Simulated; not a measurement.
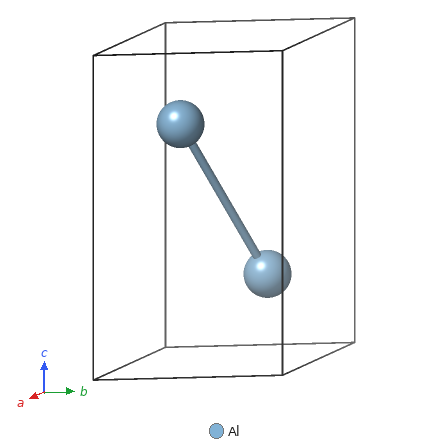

System: Al, space group P6_3/mmc (No. 194). The picture shows the cell.

The given structure:
```xyz
2
Lattice="2.8125 0.0000 0.0000 -1.4062 2.4357 0.0000 0.0000 0.0000 4.8669" Properties=species:S:1:pos:R:3 pbc="T T T"
Al    1.4062    0.8119    3.6501
Al    0.0000    1.6238    1.2167
```

Calculation: biaxial strain in the xy plane and strain along z of a crystal, fractional coordinates fixed, by plane-wave density functional theory with PAW datasets, free energies less that of the undisturbed cell. Level: PBE with D3(BJ), no spin polarisation.

| setting | value |
| --- | --- |
| wave cutoff | 420 eV |
| k mesh | 18×18×10 |
| occupations | Gaussian |
| smearing width | 0.15 eV |
| k shift | (0, 0, 0) (mesh steps) |
| start | as given |

Predict the map of the energy change over strain zz and strain xx = yy. The grid: strain zz −0.05, −0.025, 0, 0.025, 0.05 ; strain xx = yy −0.05, −0.025, 0, 0.025, 0.05.

At the origin a neighbouring grid point lies 8 meV/atom lower, so the given structure isn't at the minimum of this landscape. The energy change is least, −11 meV/atom, at strain zz of −0.05 and strain xx = yy of 0, and largest, 118 meV/atom, at strain zz of 0.05 and strain xx = yy of 0.05. Near the origin the softest direction lies along strain zz, turned by about 16° so that strain xx = yy takes the opposite sign; the curvature across the valley is 5.4 times that along it.

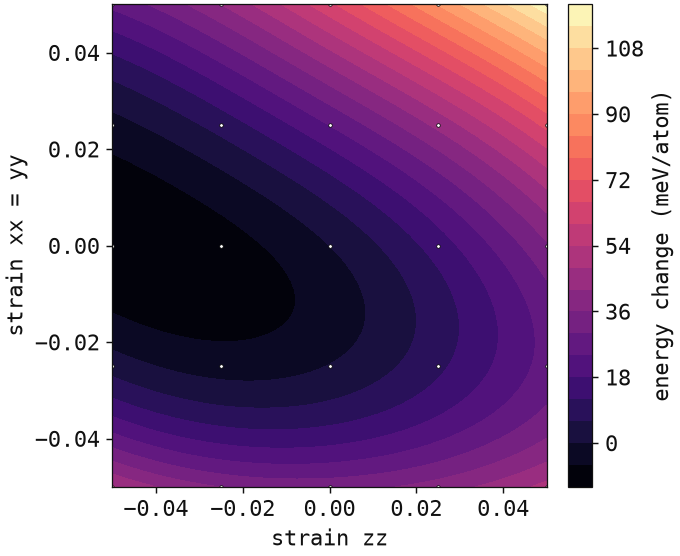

Limits of the calculation: reference crystal is not relaxed.

Timing: 25 of the runs behind this (PBE+D3(BJ) single point; inputs of 2 atoms) needed 2.7 to 5.1 s of wall time each (median 3.5 s), on one thread of Intel Xeon Platinum 8259CL (Skylake/Cascade Lake). Launch command: `dft run input.yaml --threads 1 --pin off --max-ram 2560MiB --backend cpu --events-out ev --progress --plain --runs-dir out`. The hosts were shared with other jobs. The program was a development build.
